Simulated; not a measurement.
Take the following structure.

```
CELL_PARAMETERS angstrom
2.46635 0.00000 0.00000
-1.23318 8.78509 0.00000
0.00000 0.00000 26.04977
ATOMIC_POSITIONS crystal
C 0.03941 0.07882 0.28791
C 0.54926 0.09852 0.31442
C 0.56896 0.13793 0.36744
C 0.07882 0.15763 0.39396
C 0.09852 0.19704 0.44698
C 0.60837 0.21675 0.47349
C 0.62808 0.25615 0.52651
C 0.13793 0.27586 0.55302
C 0.15763 0.31527 0.60604
C 0.66748 0.33497 0.63256
C 0.68719 0.37438 0.68558
C 0.19704 0.39408 0.71209
```

Q: Give a crystallographic description of this input.

A: The element is carbon. The cell holds twelve atoms. Within bonding distance, the neighbour counts come to C 2 to 3 (mean 2.8). The bonds build C chains along [100].

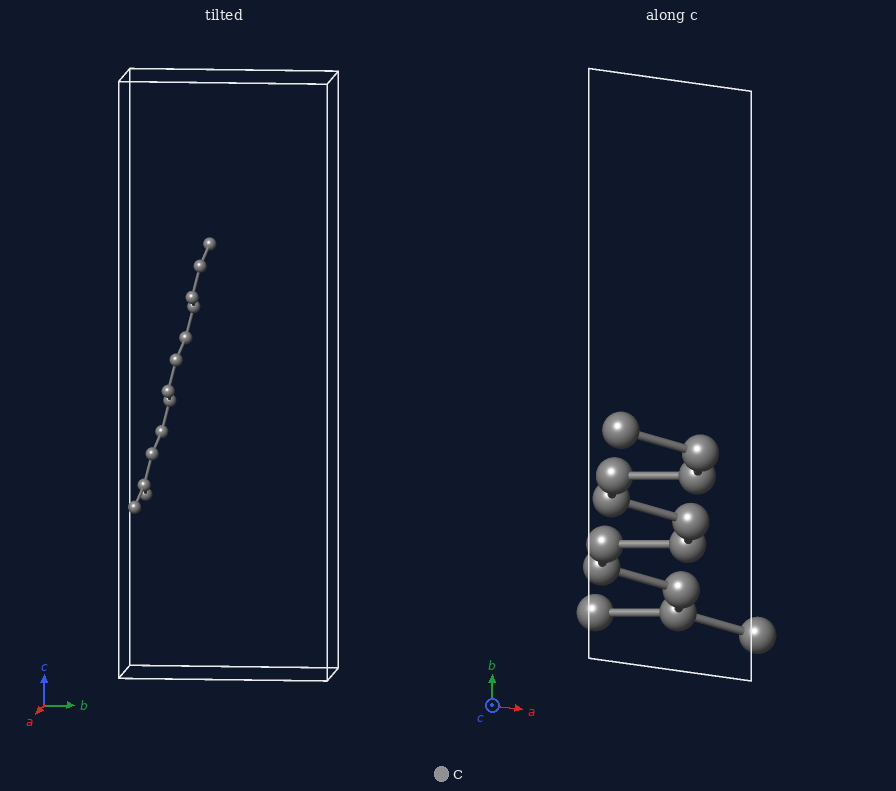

A ball-and-stick rendering, viewed slightly off an axis and along the c axis. Thin lines show the simulation cell, with boundary atoms drawn in all their periodic places.

It goes back to a structure based on an entry of the Materials Project, from which, or from its relaxed cell, a slab was cut. Earlier steps of the study, as a rule a relaxation of our own, may have changed the cell and positions, so they can lie some per cent off the listed ones. A calculation with the program used it as input.

At this level of theory the run's own cell isn't at rest (forces up to 2.7 eV/Å), so its distances can differ from those at equilibrium, the more so the softer the solid.

Timing: the PBE single point behind this (12 atoms in its input) took 1.9 min of wall time on one thread of Intel Xeon at 2.7 GHz, with a peak memory of 0.83 GiB. Command: `dft run input.yaml --threads 1 --pin off --max-ram 2560MiB --backend cpu --events-out ev --progress --plain --runs-dir out`. The host was shared, and the program was a development build.
